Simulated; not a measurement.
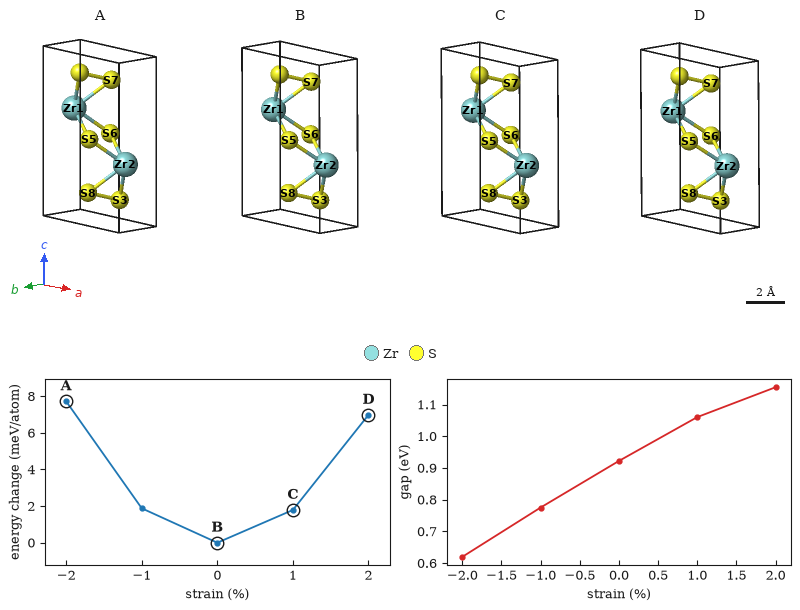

Members of a series of calculations on crystalline ZrS₃ (set up in P2_1/m), marked on the first curve. The picture is a ball-and-stick view of the cell of the calculation, seen from a free direction.

All numbers below come from an electronic-structure code, DFT PBEsol, scalar-relativistic, plane waves, PAW. (plane-wave cutoff 420 eV; k-point mesh 6 × 8 × 4; occupations gaussian; smearing width 0.02 eV; no spin polarisation)

### Describe the series.

Biaxial strain in the a–b plane, c and atoms relaxed. A (strain −2.0 %): energy change 7.7 meV/atom, volume 20.02 Å³ per atom, gap 0.62 eV. B (strain 0.0 %): energy change 0.0 meV/atom, volume 20.63 Å³ per atom, gap 0.92 eV. C (strain 1.0 %): energy change 1.8 meV/atom, volume 20.93 Å³ per atom, gap 1.06 eV. D (strain 2.0 %): energy change 7.0 meV/atom, volume 21.23 Å³ per atom, gap 1.15 eV. The rest compares A with D. The volume changes by +6.0 %, with a 4.979 → 5.182 Å (+4.1 %), b 3.530 → 3.674 Å (+4.1 %), c 9.183 → 8.995 Å (−2.0 %), β 96.9° → 97.3°. Near-neighbour distances before and after: S–Zr 2.651 → 2.728 Å, S–Zr 2.585 → 2.602 to 2.609 Å, S–S 2.083 → 2.076 Å.

Limits of the set-up: without a dispersion correction the spacing of layers or molecules that only dispersion holds together is unreliable.

Wall time of the runs with 8 atoms in the input, where recorded: PBEsol single point, 12 s on 2 threads of Arm Neoverse V2; PBEsol cell relaxation (4 runs), 30 to 41 s each on 2 threads of Intel Xeon 6975P-C (Granite Rapids). Each time covers all that its run computed. The hosts were shared, so the times are rough. The program was a development build.
